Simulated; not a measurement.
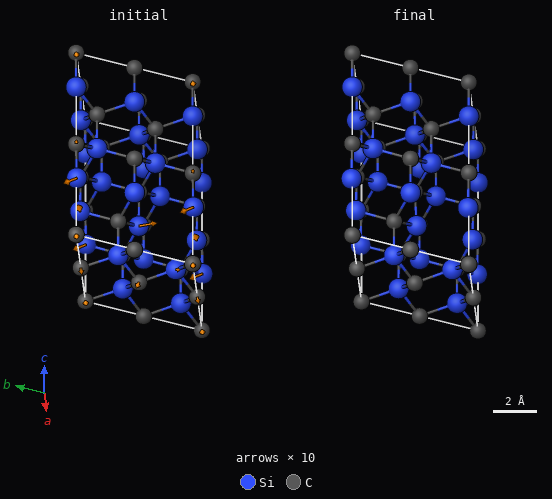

The structure of a defect cell of composition Si16C15 (cell charge −1) before (left) and after (right) a relaxation, at one scale. The orange arrows give the displacements, 10 times their true length.

Style: ball-and-stick. Shown: the cell of the calculation, from a free direction.

Case: C vacancy (site b), charge -1, atoms relaxed at the host's cell.

Level of theory: DFT PBEsol, scalar-relativistic, plane waves, PAW. Settings: plane-wave cutoff 420 eV; k-point mesh 2 × 2 × 2; occupations gaussian; smearing width 0.01 eV; collinear spin; atoms relaxed in a fixed cell; force threshold 0.025 eV/Å; at most 45 steps.

**What changed between the two?**

The energy falls by 0.168 eV per cell of the calculation in 4 geometry steps. Largest force component: 0.81 eV/Å at the start, 0.0095 eV/Å at the end. A Si atom moves most: 0.095 Å roughly along [−1 −2 0]. Largest moves by element: Si 0.095 Å, C 0.038 Å. The lattice vectors keep their values. Near-neighbour distances that change, for instance: C–Si 1.867 → 1.927 Å, C–Si 1.890 → 1.927 Å, C–Si 1.915 → 1.883 Å, C–Si 1.902 → 1.871 Å. Bond angles that change, for instance: C–Si–C 111.3° → 106.7°, Si–C–Si 108.3° → 112.9°, Si–C–Si 109.1° → 112.9°.

Limits of the set-up: the k-point mesh may be coarse for a cell with partly filled bands; the periodic images lie only 6.2 Å apart, so the values are limited by the cell's size; the cell is charged, on a uniform background, and energies carry no finite-size correction.

Time and hardware: the PBEsol relaxation behind this (31 atoms in its input) took 26 s of wall time on 4 threads of Intel Xeon 6975P-C (Granite Rapids), with a peak memory of 1.4 GiB. Launch command: `dft run input.yaml --threads 4 --pin off --max-ram 8192MiB --backend cpu --events-out ev --progress --plain --runs-dir out`. The machine was shared, and the program was a development build.
